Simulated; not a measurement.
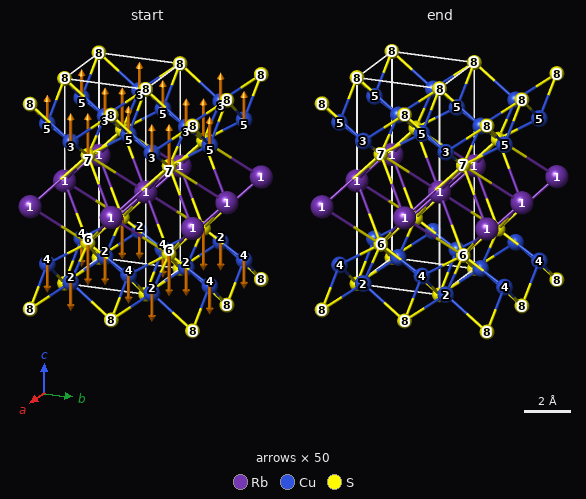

The structure of solid RbCu₄S₃ (built on the database type) before (left) and after (right) a relaxation, at one scale. The orange arrows give the displacements (the part carried along by the change of the cell is left out), magnified 50 times.

Style: ball-and-stick. Shown: the cell of the calculation, repeated 2 × 2 × 1 with one cell outlined, from a free direction.

Case: structure listed in a database for this formula (P4/mmm, No. 123).

These are results of an electronic-structure code, DFT PBE, scalar-relativistic, plane waves, PAW, not measurements.

Input file:
```yaml
crystal:
  lattice:
    - [3.87508514, 0.0, 0.0]
    - [0.0, 3.87508514, 0.0]
    - [0.0, 0.0, 9.49674759]
  atoms:
    - { symbol: Rb, position: [0.0, 0.0, 0.5] }
    - { symbol: Cu, position: [0.0, 0.5, 0.15738988] }
    - { symbol: Cu, position: [0.0, 0.5, 0.84261012] }
    - { symbol: Cu, position: [0.5, 0.0, 0.15738988] }
    - { symbol: Cu, position: [0.5, 0.0, 0.84261012] }
    - { symbol: S, position: [0.5, 0.5, 0.28569993] }
    - { symbol: S, position: [0.5, 0.5, 0.71430007] }
    - { symbol: S, position: [0.0, 0.0, 0.0] }
basis:
  ecutwfc: 420
kpoints:
  mp_grid: { grid: [10, 10, 4] }
hamiltonian:
  xc: pbe
scf:
  occupations: { method: gaussian, width: 0.1 }
output:
  forces: true
  stress: true
  eigenvalues: true
relax:
  adjacent_minimum: "off"
  f_tol: 0.01
  max_steps: 80
  cell: { stress_tol: 0.05 }
```

Command:
```bash
dft run input.yaml --threads 1 --pin off --max-ram 2560MiB --backend cpu --events-out ev --progress --plain --runs-dir out
```

Summarise the run.

Answer. The energy falls by 35.4 meV per cell of the calculation in 4 accepted moves (5 points after the start). The largest force component goes from 0.17 to 0.0056 eV/Å. The pressure goes from 2.26 to −0.01 GPa. The SCF was repeated once at an unchanged geometry on a basis and grid sized afresh for the cell, which shifted the energy by 1.6 meV per cell of the calculation at most. The largest moves relative to the cell, 0.039 Å, are those of S6 and S7. S7 goes along +c. Largest moves by element: S 0.039 Å, Cu 0.027 Å. Rb stays in place. The volume changes by +3.9 %, with a = b 3.875 → 3.937 Å (+1.6 %), c 9.497 → 9.557 Å (+0.6 %). Some distances before and after: Rb1–S6 3.413 → 3.479 Å, Cu2–S6 2.289 → 2.312 Å, Cu2–S8 2.447 → 2.461 Å. The space group stays P4/mmm (No. 123). Cost: 4.2 min on 1 thread of Arm Neoverse V2 (shared host), peak memory 0.67 GiB.
